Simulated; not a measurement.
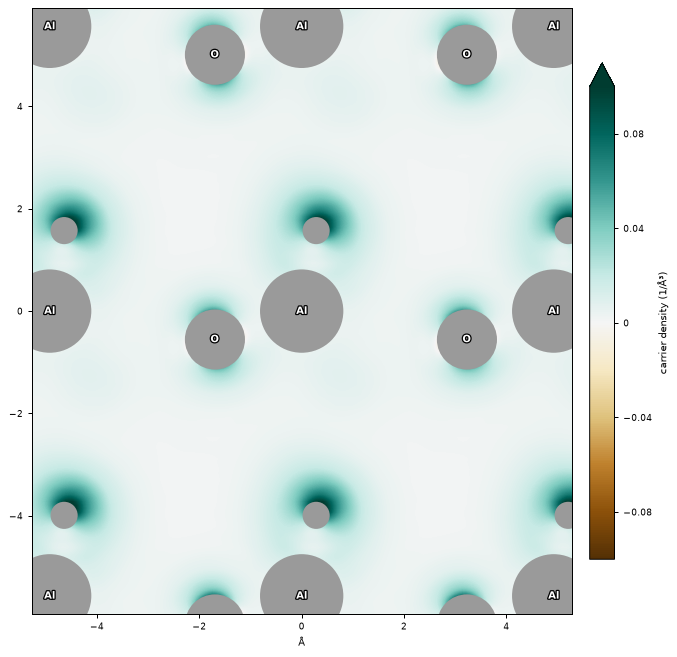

The picture shows: Al$_{2}$O$_{3}$. Where the hole sits when 1 electron is taken from the 10-atom cell of the calculation (uniform compensating background, atoms fixed); the change of density for each carrier, counted positive where the carrier is: a map on the (11̄0) plane of the conventional cell, with grey discs over the atomic cores. Cores are masked to 0.8 Å (Al) and 0.6 Å (O).

Space group Cmc2_1; the calculation finds a residual pressure of about −2 GPa at this fixed cell. This isn't the usual form at ambient conditions. The cell comes from a database of computed structures, not from a measurement.

These are results of an electronic-structure code, DFT LDA, scalar-relativistic, plane waves, PAW, not measurements.

In a PAW calculation such maps are meaningful between the atoms, not at the nuclei.

```
Al O
1.0
     9.67112    0.00000    0.00000
     0.00000    5.50434    0.00000
     0.00000    0.00000    4.92453
Al O
8 12
Cartesian
  3.2094 1.8688 4.5885
  8.0449 4.6210 4.5885
  1.6262 4.6210 4.5885
  6.4618 1.8688 4.5885
  3.2094 3.6355 2.1263
  8.0449 0.8833 2.1263
  1.6262 0.8833 2.1263
  6.4618 3.6355 2.1263
  0.0000 1.2060 2.4088
  4.8356 3.9582 2.4088
  2.6972 2.0914 2.8933
  7.5327 4.8435 2.8933
  2.1384 4.8435 2.8933
  6.9739 2.0914 2.8933
  2.6972 3.4130 0.4310
  7.5327 0.6608 0.4310
  2.1384 0.6608 0.4310
  6.9739 3.4130 0.4310
  0.0000 4.2983 4.8711
  4.8356 1.5462 4.8711
```

Question: Where does the doped charge go?

Answer: Summed over atomic cells sized by the Bader volumes, the hole divides as O over 95 % and Al little; these cells fill 10 % (Al) and 90 % (O) of the volume. Over the whole cell, outside the cores, it is densest at the edge of the masked core of O. The counter-flow of charge adds up to under 0.1 e for each carrier. These are shares of the net change, screening included; the states that take the carrier can be more concentrated. This is very heavy doping, far beyond the dilute limit.

Run times: 42 s (hole) and 39 s (base cell), on 2 threads of AMD EPYC 9R45 96-Core Processor (Zen 5), with other jobs on the host.
